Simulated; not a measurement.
# YHg: geometry relaxation

The run: geometry relaxation of YHg (Pm-3m, 2 atoms in the cell). Method and program: DFT LDA, scalar-relativistic, plane waves, PAW, no spin polarisation.

The structure derives from an entry of the Crystallography Open Database. Figures and captions count atoms from 1; the log counts them from 0 in places.

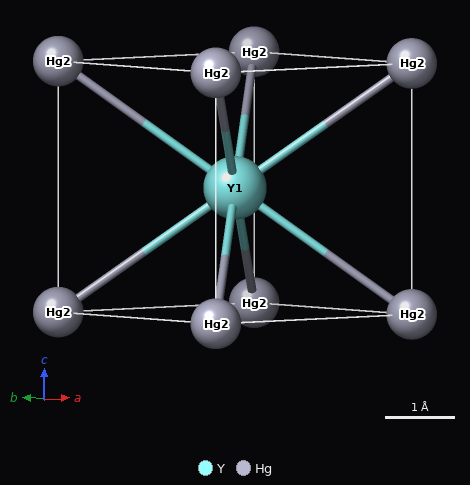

Fig. 1: The input geometry (ball-and-stick view of the cell of the calculation, seen at an oblique angle; atoms are numbered from 1 in the order of the input). An atom can appear more than once, as a periodic image.

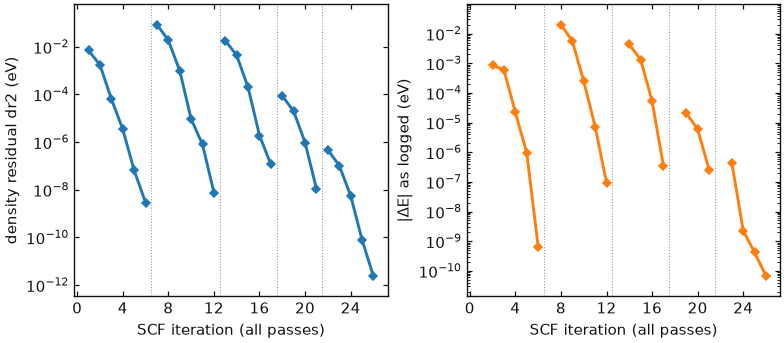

Fig. 2: Convergence of the self-consistent field: density residual dr2 and size of the energy change against the SCF iteration. The dotted lines part the SCF passes of the relaxation: geometry steps, rejected trials and re-solves on a re-selected basis. The 5 passes take 4 to 6 iterations each, 26 in all.

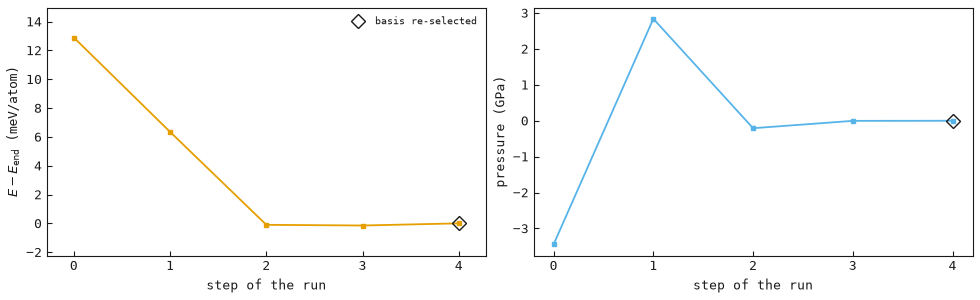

Fig. 3: Progress of the relaxation, step by step (the first geometry is step 0 here and step 1 in the log).

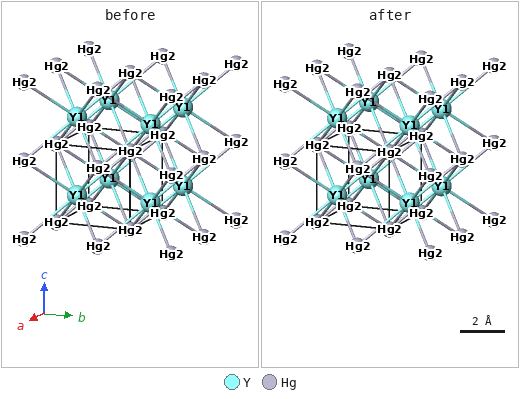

Fig. 4: Before (left) and after (right) the relaxation, at one scale (ball-and-stick view of the cell of the calculation, repeated 2 × 2 × 2, seen slightly off an axis). The energy falls by 13.0 meV per atom in 3 geometry steps. All forces vanish by symmetry, so only the cell relaxes. Pressure: −3.44 GPa at the start and 0.00 GPa at the end. No atom moves by more than 0.005 Å relative to the cell. The drawn cell changes as follows: a = b = c 3.682 → 3.625 Å (−1.6 %); the volume changes by −4.6 %. Among the contacts that change: Y1–Hg2 3.189 → 3.139 Å. The space group stays Pm-3m (No. 221). A last SCF at the same geometry on a re-selected plane-wave basis shifts the energy by +0.1 meV per atom. (Atoms are counted from 1 in the order of the input.)

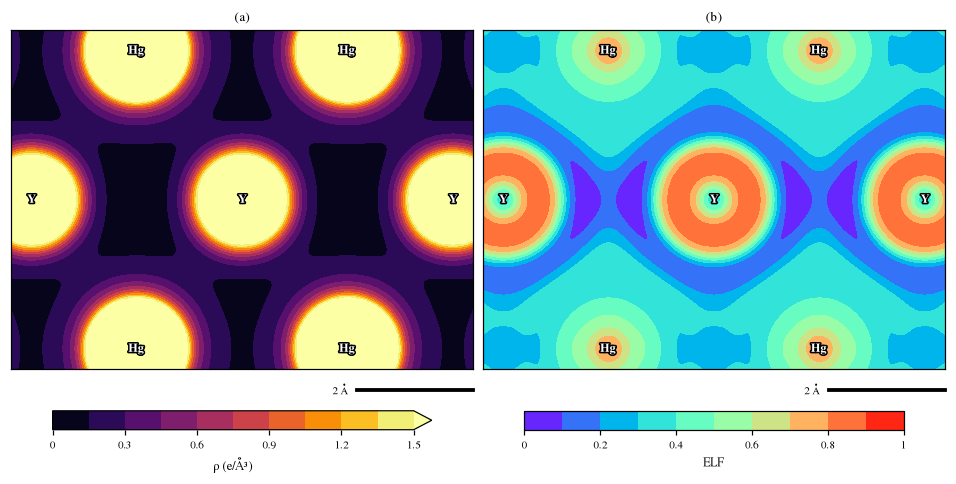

Fig. 5: (a) valence pseudo-density; (b) ELF on the (101̄) plane of the conventional cell. The section cuts through Y and Hg sites. Y–Hg (3.14 Å): ρ at the midpoint is about 0.18 e/Å³; the ELF is about 0.25 at the midpoint; no shared electron pair. Away from the nuclei the density in this plane falls to 0.08 e/Å³ at its lowest. The strong features right at Y and Hg lie inside the PAW spheres (semicore, d or f shells) and say nothing about bonding. In a PAW calculation such maps are meaningful between the atoms, not at the nuclei.

The input that produced these results follows, with the program's output.

The input:
```yaml
crystal:
  lattice:
    - [3.682, 0.0, 0.0]
    - [0.0, 3.682, 0.0]
    - [0.0, 0.0, 3.682]
  atoms:
    - { symbol: "Y", position: [0.5, 0.5, 0.5] }
    - { symbol: Hg, position: [0.0, 0.0, 0.0] }
basis:
  ecutwfc: 420
kpoints:
  mp_grid: { grid: [12, 12, 12] }
hamiltonian:
  xc: lda
scf:
  occupations: { method: gaussian, width: 0.1 }
output:
  forces: true
  stress: true
  eigenvalues: true
  write_density: true
  write_potential: true
  elf: true
  volumetric_format: npy
relax:
  adjacent_minimum: "off"
  f_tol: 0.005
  max_steps: 80
  cell: { stress_tol: 0.05 }
```

Run as:
```bash
dft run input.yaml --threads 1 --pin off --max-ram 3072MiB --backend cpu --events-out ev --progress --plain --runs-dir out
```

The program's output:
```
Engine: dft, aarch64-unknown-linux-gnu
Pseudopotentials: kind: paw
Pseudopotential: Y, paw, valence charge 11, recommended cutoff 420 eV (normal), Y.paw
Pseudopotential: Hg, paw, valence charge 20, recommended cutoff 420 eV (normal), Hg.paw
Functional definition: SPW92
  exchange = slater_x
  correlation = pw_c
Crystal: 2 atoms, lattice volume = 49.917 Å³
Basis set: ecut = 420 eV, 949 PW (Γ)
Bands: 20, of which v1, the nominal top of the filled ones, is band 16 counted from 1 (15 counted from 0)
Symmetry: 48 space group operations
Space group: Pm-3m (ITA 221), of the structure as read, at distance tolerance 3.7e-5 Å
k-points: 84 of 1728
Non-local potential: Y, projectors of the file, l = 0: 3, l = 1: 2, l = 2: 2, l = 3: 1
Non-local potential: Hg, projectors of the file, l = 0: 3, l = 1: 2, l = 2: 2, l = 3: 1
PAW form: soft (Blöchl's): semilocal exchange-correlation on the pseudo side does not see the compensation charge
PAW frozen core: Y, regenerated for the run's functional, and the local potential with it (the file was generated under x = pbe(κ = 0.804, μ = 0.2195149727645171), c = pbe(β = 0.06672455060314922))
PAW frozen core: Hg, regenerated for the run's functional, and the local potential with it (the file was generated under x = pbe(κ = 0.804, μ = 0.2195149727645171), c = pbe(β = 0.06672455060314922))
PAW one-centre angular grid: Y, 590 points (default); XC on 64 Gauss nodes
PAW one-centre angular grid: Hg, 590 points (default); XC on 64 Gauss nodes
Initial density: superposition of atomic densities (neutral atoms: chi_scale 0, normalization atom), corrected by the library's trained network
Initial wavefunctions: pseudopotential atomic-orbital guess
Functional: x = slater, c = lda
SCF iter   1: F=—  HF=-17269.268412 eV  |F-HF|=—  |Δ(HF+E_count)|=         —  Δρ=5.64e-3  dr2=7.04e-3  ethr=1.77e-3  ⟨swp⟩=5.3  Hψ=6786  notcnv=0
preconditioner: auto → Kerker (q_TF=auto, 2.520 Å⁻¹)  [metal: Δε(μ)=0.013 eV  Ē_g=13.128 eV  σ=0.100 eV  W_gap=0.07  n_scr=18 (ndim 8)  ℏωp=24.1 eV  f_vac=0.000  D(μ)=2.10/eV (n_scr^D=18)]
SCF iter   2: F=—  HF=-17269.267546 eV  |F-HF|=—  |Δ(HF+E_count)|=   8.65e-4  Δρ=2.92e-3  dr2=1.73e-3  ethr=2.27e-5  ⟨swp⟩=2.1  Hψ=2790  notcnv=0
SCF iter   3: F=—  HF=-17269.266948 eV  |F-HF|=—  |Δ(HF+E_count)|=   5.99e-4  Δρ=3.74e-4  dr2=6.53e-5  ethr=5.57e-6  ⟨swp⟩=2.2  Hψ=2516  notcnv=0
SCF iter   4: F=—  HF=-17269.266926 eV  |F-HF|=—  |Δ(HF+E_count)|=   2.19e-5  Δρ=6.82e-5  dr2=3.47e-6  ethr=2.11e-7  ⟨swp⟩=2.1  Hψ=2012  notcnv=0
iter 5 did not close the SCF: its close was put off for the readings that it lacked (scf_convergence_deferred on its scf_iter line)
SCF iter   5: F=-17269.266925 eV  HF=-17269.266925 eV  |F-HF|=1.45e-8  |Δ(HF+E_count)|=   9.57e-7  Δρ=1.36e-5  dr2=6.53e-8  ethr=1.12e-8  ⟨swp⟩=2.2  Hψ=2667  notcnv=0
SCF iter   6: F=-17269.266925 eV  HF=-17269.266925 eV  |F-HF|=2.84e-10  |Δ(HF+E_count)|=  6.55e-10  Δρ=2.78e-6  dr2=2.91e-9  ethr=2.11e-10  ⟨swp⟩=5.6  Hψ=9102  notcnv=0
SCF 1 converged in 6 iterations: F = -17269.266925 eV  dr2 = 2.91e-9
  greatest PAW one-centre occupation: 1.000 electrons in one spin orbital (limit 2), on the Hg atom at site 1 (counted from 0), in its partial waves of l = 0
relax step   1: F+E_penalty+E_count = -17269.26692487 eV  Δ(F+E_penalty+E_count) = +0.000e0 eV  max|allowed force component| = 3.353e-30 eV/Å  Δτ_max = 0.0000 Å  P = -3.442 GPa  Ω = 49.917 Å³  (6 SCF iters, dr2 threshold 1.00e-7 eV, accepted)
Crystal: 2 atoms, lattice volume = 46.082 Å³
Basis set: ecut = 420 eV, 895 PW (Γ)
Initial density: handed on by an earlier stage of this run
Initial wavefunctions: those handed on with the density
iter 1 solved again at ethr=2.74e-4 eV; its pass at ethr=3.10e-3 eV (dr2=8.49e-2 eV) is discarded
SCF iter   1: F=—  HF=-17269.306186 eV  |F-HF|=—  |Δ(HF+E_count)|=         —  Δρ=9.11e-3  dr2=8.61e-2  ethr=2.74e-4  ⟨swp⟩=1.0  Hψ=8852  notcnv=0
preconditioner: auto → Kerker (q_TF=auto, 2.554 Å⁻¹)  [metal: Δε(μ)=0.013 eV  Ē_g=13.296 eV  σ=0.100 eV  W_gap=0.07  n_scr=18 (ndim 8)  ℏωp=25.1 eV  f_vac=0.000  D(μ)=2.68/eV (n_scr^D=26)]
SCF iter   2: F=—  HF=-17269.285850 eV  |F-HF|=—  |Δ(HF+E_count)|=   2.03e-2  Δρ=4.05e-3  dr2=1.86e-2  ethr=2.74e-4  ⟨swp⟩=2.2  Hψ=2209  notcnv=0
SCF iter   3: F=—  HF=-17269.280271 eV  |F-HF|=—  |Δ(HF+E_count)|=   5.58e-3  Δρ=1.30e-3  dr2=9.95e-4  ethr=5.99e-5  ⟨swp⟩=1.8  Hψ=2241  notcnv=0
SCF iter   4: F=—  HF=-17269.280020 eV  |F-HF|=—  |Δ(HF+E_count)|=   2.51e-4  Δρ=1.77e-4  dr2=9.38e-6  ethr=3.21e-6  ⟨swp⟩=2.0  Hψ=2882  notcnv=0
SCF iter   5: F=—  HF=-17269.280013 eV  |F-HF|=—  |Δ(HF+E_count)|=   7.34e-6  Δρ=4.15e-5  dr2=7.92e-7  ethr=3.03e-8  ⟨swp⟩=2.0  Hψ=2894  notcnv=0
SCF iter   6: F=-17269.280013 eV  HF=-17269.280013 eV  |F-HF|=1.00e-9  |Δ(HF+E_count)|=   9.41e-8  Δρ=4.48e-6  dr2=7.63e-9  ethr=6.45e-10  ⟨swp⟩=9.2  Hψ=10900  notcnv=0
SCF 2 converged in 6 iterations: F = -17269.280013 eV  dr2 = 7.63e-9
relax step   2: F+E_penalty+E_count = -17269.28001267 eV  Δ(F+E_penalty+E_count) = -1.309e-2 eV  max|allowed force component| = 3.090e-30 eV/Å  Δτ_max = 0.0000 Å  P = +2.837 GPa  Ω = 46.082 Å³  energy of the carried Pulay correction = +4.658e-4 eV  (6 SCF iters, dr2 threshold 2.00e-7 eV, accepted)
Crystal: 2 atoms, lattice volume = 47.739 Å³
Basis set: ecut = 420 eV, 925 PW (Γ)
iter 1 solved again at ethr=5.46e-5 eV; its pass at ethr=3.10e-3 eV (dr2=1.69e-2 eV) is discarded
SCF iter   1: F=—  HF=-17269.298605 eV  |F-HF|=—  |Δ(HF+E_count)|=         —  Δρ=4.04e-3  dr2=1.82e-2  ethr=5.46e-5  ⟨swp⟩=1.0  Hψ=8617  notcnv=0
preconditioner: auto → Kerker (q_TF=auto, 2.539 Å⁻¹)  [metal: Δε(μ)=0.002 eV  Ē_g=13.402 eV  σ=0.100 eV  W_gap=0.01  n_scr=18 (ndim 8)  ℏωp=24.6 eV  f_vac=0.000  D(μ)=2.04/eV (n_scr^D=18)]
SCF iter   2: F=—  HF=-17269.294299 eV  |F-HF|=—  |Δ(HF+E_count)|=   4.31e-3  Δρ=1.89e-3  dr2=4.35e-3  ethr=5.46e-5  ⟨swp⟩=2.2  Hψ=2198  notcnv=0
SCF iter   3: F=—  HF=-17269.292961 eV  |F-HF|=—  |Δ(HF+E_count)|=   1.34e-3  Δρ=5.73e-4  dr2=1.98e-4  ethr=1.40e-5  ⟨swp⟩=2.0  Hψ=2254  notcnv=0
SCF iter   4: F=—  HF=-17269.292908 eV  |F-HF|=—  |Δ(HF+E_count)|=   5.27e-5  Δρ=7.03e-5  dr2=1.89e-6  ethr=6.39e-7  ⟨swp⟩=2.4  Hψ=2437  notcnv=0
SCF iter   5: F=-17269.292908 eV  HF=-17269.292908 eV  |F-HF|=4.91e-8  |Δ(HF+E_count)|=   3.39e-7  Δρ=1.62e-5  dr2=1.16e-7  ethr=6.45e-10  ⟨swp⟩=9.4  Hψ=11133  notcnv=0
SCF 3 converged in 5 iterations: F = -17269.292908 eV  dr2 = 1.16e-7
relax step   3: F+E_penalty+E_count = -17269.29290756 eV  Δ(F+E_penalty+E_count) = -1.289e-2 eV  max|allowed force component| = 2.367e-30 eV/Å  Δτ_max = 0.0000 Å  P = -0.210 GPa  Ω = 47.739 Å³  energy of the carried Pulay correction = +2.601e-4 eV  (5 SCF iters, dr2 threshold 2.00e-7 eV, accepted)
Crystal: 2 atoms, lattice volume = 47.618 Å³
iter 1 solved again at ethr=2.07e-7 eV; its pass at ethr=3.10e-3 eV (dr2=6.41e-5 eV) is discarded
SCF iter   1: F=—  HF=-17269.293031 eV  |F-HF|=—  |Δ(HF+E_count)|=         —  Δρ=2.82e-4  dr2=8.68e-5  ethr=2.07e-7  ⟨swp⟩=2.2  Hψ=8055  notcnv=0
preconditioner: auto → Kerker (q_TF=auto, 2.540 Å⁻¹)  [metal: Δε(μ)=0.020 eV  Ē_g=13.331 eV  σ=0.100 eV  W_gap=0.11  n_scr=18 (ndim 8)  ℏωp=24.7 eV  f_vac=0.000  D(μ)=2.30/eV (n_scr^D=18)]
SCF iter   2: F=—  HF=-17269.293011 eV  |F-HF|=—  |Δ(HF+E_count)|=   2.06e-5  Δρ=1.30e-4  dr2=1.97e-5  ethr=2.07e-7  ⟨swp⟩=2.3  Hψ=2217  notcnv=0
SCF iter   3: F=—  HF=-17269.293005 eV  |F-HF|=—  |Δ(HF+E_count)|=   6.01e-6  Δρ=3.94e-5  dr2=9.54e-7  ethr=6.35e-8  ⟨swp⟩=2.0  Hψ=2220  notcnv=0
SCF iter   4: F=-17269.293004 eV  HF=-17269.293004 eV  |F-HF|=4.47e-9  |Δ(HF+E_count)|=   2.57e-7  Δρ=5.87e-6  dr2=1.09e-8  ethr=3.54e-10  ⟨swp⟩=9.2  Hψ=10604  notcnv=0
SCF 4 converged in 4 iterations: F = -17269.293004 eV  dr2 = 1.09e-8
relax step   4: F+E_penalty+E_count = -17269.29300428 eV  Δ(F+E_penalty+E_count) = -9.672e-5 eV  max|allowed force component| = 6.903e-31 eV/Å  Δτ_max = 0.0000 Å  P = -0.005 GPa  Ω = 47.618 Å³  energy of the carried Pulay correction = +2.749e-4 eV  (4 SCF iters, dr2 threshold 1.10e-7 eV, accepted)
Initial wavefunctions: pseudopotential atomic-orbital guess (no wavefunctions were taken with the density)
iter 1 solved again at ethr=4.63e-9 eV; its pass at ethr=3.10e-3 eV (dr2=1.44e-6 eV) is discarded
SCF iter   1: F=—  HF=-17269.292704 eV  |F-HF|=—  |Δ(HF+E_count)|=         —  Δρ=7.45e-5  dr2=4.69e-7  ethr=4.63e-9  ⟨swp⟩=4.3  Hψ=12053  notcnv=0
preconditioner: auto → Kerker (q_TF=auto, 2.540 Å⁻¹)  [metal: Δε(μ)=0.020 eV  Ē_g=13.337 eV  σ=0.100 eV  W_gap=0.11  n_scr=18 (ndim 8)  ℏωp=24.7 eV  f_vac=0.000  D(μ)=2.29/eV (n_scr^D=18)]
SCF iter   2: F=—  HF=-17269.292704 eV  |F-HF|=—  |Δ(HF+E_count)|=   4.33e-7  Δρ=3.71e-5  dr2=1.03e-7  ethr=1.51e-9  ⟨swp⟩=2.0  Hψ=2694  notcnv=0
SCF iter   3: F=—  HF=-17269.292704 eV  |F-HF|=—  |Δ(HF+E_count)|=   2.23e-9  Δρ=6.74e-6  dr2=5.64e-9  ethr=3.34e-10  ⟨swp⟩=3.0  Hψ=2865  notcnv=0
SCF iter   4: F=—  HF=-17269.292704 eV  |F-HF|=—  |Δ(HF+E_count)|=  4.15e-10  Δρ=5.03e-7  dr2=7.94e-11  ethr=1.82e-11  ⟨swp⟩=2.0  Hψ=2375  notcnv=0
SCF iter   5: F=-17269.292704 eV  HF=-17269.292704 eV  |F-HF|=0.00e0  |Δ(HF+E_count)|=  6.55e-11  Δρ=5.89e-8  dr2=2.33e-12  ethr=1.00e-12  ⟨swp⟩=5.2  Hψ=6612  notcnv=0
SCF 5 converged in 5 iterations: F = -17269.292704 eV  dr2 = 2.33e-12
relax step   5: F+E_penalty+E_count = -17269.29270435 eV  Δ(F+E_penalty+E_count) = +2.999e-4 eV  max|allowed force component| = 4.339e-30 eV/Å  Δτ_max = 0.0000 Å  P = -0.002 GPa  Ω = 47.618 Å³  stress off target by 2.42e-3 GPa  SCF on the basis re-selected at this cell (its energy is not comparable with the rows above)  (5 SCF iters)
basis re-selected at this cell: Δ(F+E_penalty+E_count) = +2.999e-4 eV, ΔP = +0.003 GPa vs the last step (what re-selecting the basis moved, of the pressure what is left beyond the Pulay correction that the steps carried, after the strain that the cell walked since its last selection, with what the two solves' SCF thresholds leave and, on support functions, any second-order correction that the steps lacked; it is no measure of the basis error at this ecutwfc). This SCF's stress stands 2.42e-3 GPa from its target on what of the cell is left free (relax.cell.stress_tol is 5.00e-2 GPa) and its largest allowed force component is 4.34e-30 eV/Å (relax.f_tol is 5.00e-3 eV/Å): within both
SCF converged after 5 iterations
Free energy (F): -17269.292704 eV
Harris-Foulkes:  -17269.292704 eV  (|F-HF|=0.00e0)
Internal energy: -17269.281268 eV  (E = F + TS)
E sigma→0 (E₀):  -17269.286986 eV
Entropy (-TS):   -0.011436 eV (-5.718 meV/atom)
Fermi energy:    14.377739 eV
--- Per-component energies (eV) ---
  E_band       = -482.348960
  E_kinetic    = 911.895412
  E_local      = -3249.732704  (includes V_loc(G=0)·N_el)
  E_nonlocal   = 130.636702
  E_hartree    = 1345.205700
  E_xc         = -393.256673
  E_vxc        = -463.910695  (∫ρ·V_xc dr)
  E_paw        = -12377.680222  (= ΣΔE_a)
  E_vpaw       = -501.649944  (= ΣTr[D̂ρ^β])
  E_aug_tail   = 0.000823  (compensation charges beyond the density's cutoff)
  E_ewald      = -3637.255985
  E_core_change = 0.905679  (= ΣΔE_core)
  E_smearing   = -0.011436  (= −TS)
  E_closure    = 0.000000  (closes the sum)
  Σ components = -17269.292704   (vs F -17269.292704, Δ=0.00e0)
--- Forces (eV/Å), atoms counted from 1 ---
  atom   1  Y      0.00000000     0.00000000     0.00000000
  atom   2  Hg     0.00000000    -0.00000000    -0.00000000
  max |Σ_I F_I| component: 1.03e-29 eV/Å
--- Stress (GPa, compression-positive) ---
       -0.002422       0.000000       0.000000
        0.000000      -0.002422       0.000000
        0.000000       0.000000      -0.002422
  P = ⅓ Tr σ = -0.0024 GPa (-0.024 kbar)
--- Band table (eV; the first three rows and the last of 84) ---
  k-point 0: bands = ["-101.3321", "-49.5899", "-49.5899", "-49.5899", "-28.5281", "-8.4544", "-8.4544", "-8.4544", "6.1391", "6.4487", "6.4487", "7.1034", "7.1034", "7.1034", "14.6327", "14.6327", "18.3686", "18.3686", "18.3686", "18.9681"]
  k-point 1: bands = ["-101.3321", "-49.5901", "-49.5899", "-49.5899", "-28.5267", "-8.4765", "-8.4530", "-8.4530", "6.2424", "6.4604", "6.4909", "7.0954", "7.0954", "7.1082", "14.6047", "14.6114", "17.6979", "17.6979", "18.3473", "18.4920"]
  k-point 2: bands = ["-101.3321", "-49.5908", "-49.5899", "-49.5899", "-28.5228", "-8.5362", "-8.4493", "-8.4493", "6.4788", "6.4926", "6.6769", "7.0740", "7.0740", "7.1213", "14.3614", "14.5525", "16.9160", "16.9160", "17.8129", "18.2893"]
  k-point 83: bands = ["-101.3320", "-49.5928", "-49.5928", "-49.5928", "-28.4683", "-8.6871", "-8.6871", "-8.6871", "6.7685", "6.7685", "6.7685", "7.5701", "7.5701", "12.2322", "12.2322", "12.2322", "12.4516", "19.4975", "19.4975", "20.1426"]
--- Relaxed structure (4 steps of the walk, 4 accepted, 1 SCFs on fresh bases) ---
  F+E_penalty+E_count = -17269.29270435 eV   max|allowed force component| = 4.339e-30 eV/Å   (the final SCF, on the basis selected at the relaxed cell)
  cell:  # Å, volume = 47.6177 Å³
    - [3.6245672375261897, 7.703719777548943e-34, -2.4876595115001794e-34]
    - [7.703719777548943e-34, 3.6245672375261893, 1.925929944387236e-34]
    - [-1.147533258530728e-33, 1.925929944387236e-34, 3.6245672375261897]
  atoms:
    - { symbol: Y, position: [0.5, 0.5, 0.5] }
    - { symbol: Hg, position: [1.3076656330710226e-34, -1.2531795650265736e-35, -1.3076656330710327e-35] }
```

Trajectory as extended XYZ (Å, eV, eV/Å), 5 frames, from step=1 to step=5:
```
2
Lattice="3.6820 0.0000 0.0000 0.0000 3.6820 0.0000 0.0000 0.0000 3.6820" Properties=species:S:1:pos:R:3:forces:R:3 step=1 energy=-17269.26692 pressure_GPa=-3.44
Y     1.8410    1.8410    1.8410    0.0000   0.0000   0.0000
Hg    0.0000    0.0000    0.0000    0.0000   0.0000   0.0000
2
Lattice="3.5852 0.0000 0.0000 0.0000 3.5852 0.0000 0.0000 0.0000 3.5852" Properties=species:S:1:pos:R:3:forces:R:3 step=2 energy=-17269.28001 pressure_GPa=2.84
Y     1.7926    1.7926    1.7926    0.0000   0.0000   0.0000
Hg    0.0000    0.0000    0.0000    0.0000   0.0000   0.0000
2
Lattice="3.6277 0.0000 0.0000 0.0000 3.6277 0.0000 0.0000 0.0000 3.6277" Properties=species:S:1:pos:R:3:forces:R:3 step=3 energy=-17269.29291 pressure_GPa=-0.21
Y     1.8138    1.8138    1.8138    0.0000   0.0000   0.0000
Hg    0.0000    0.0000    0.0000    0.0000   0.0000   0.0000
2
Lattice="3.6246 0.0000 0.0000 0.0000 3.6246 0.0000 0.0000 0.0000 3.6246" Properties=species:S:1:pos:R:3:forces:R:3 step=4 energy=-17269.29300 pressure_GPa=-0.01
Y     1.8123    1.8123    1.8123    0.0000   0.0000   0.0000
Hg    0.0000    0.0000    0.0000    0.0000   0.0000   0.0000
2
Lattice="3.6246 0.0000 0.0000 0.0000 3.6246 0.0000 0.0000 0.0000 3.6246" Properties=species:S:1:pos:R:3:forces:R:3 step=5 energy=-17269.29270 pressure_GPa=-0.00
Y     1.8123    1.8123    1.8123    0.0000   0.0000   0.0000
Hg    0.0000    0.0000    0.0000    0.0000   0.0000   0.0000
```

Summary:

| quantity | value |
| --- | --- |
| outcome | converged |
| space group (tolerance 0.01 Å) | Pm-3m (221) |
| electrons treated | 31 |
| free energy | −17269.2927 eV |
| Fermi energy | 14.378 eV |
| gap on the k-point mesh | none (metallic) |
| pressure | 0.00 GPa |
| final volume | 47.62 Å³ |
| largest force (length of the vector) at the end | under 0.001 eV/Å |
| final cell | a = 3.625 Å, b = 3.625 Å, c = 3.625 Å, α = 90.00°, β = 90.00°, γ = 90.00° |
| hardware | 1 thread of Arm Neoverse V2, 24 GiB of memory available, shared host |
| wall time | 24 s |
| peak memory | 0.37 GiB |

Spin–orbit coupling is left out, which matters for Hg.
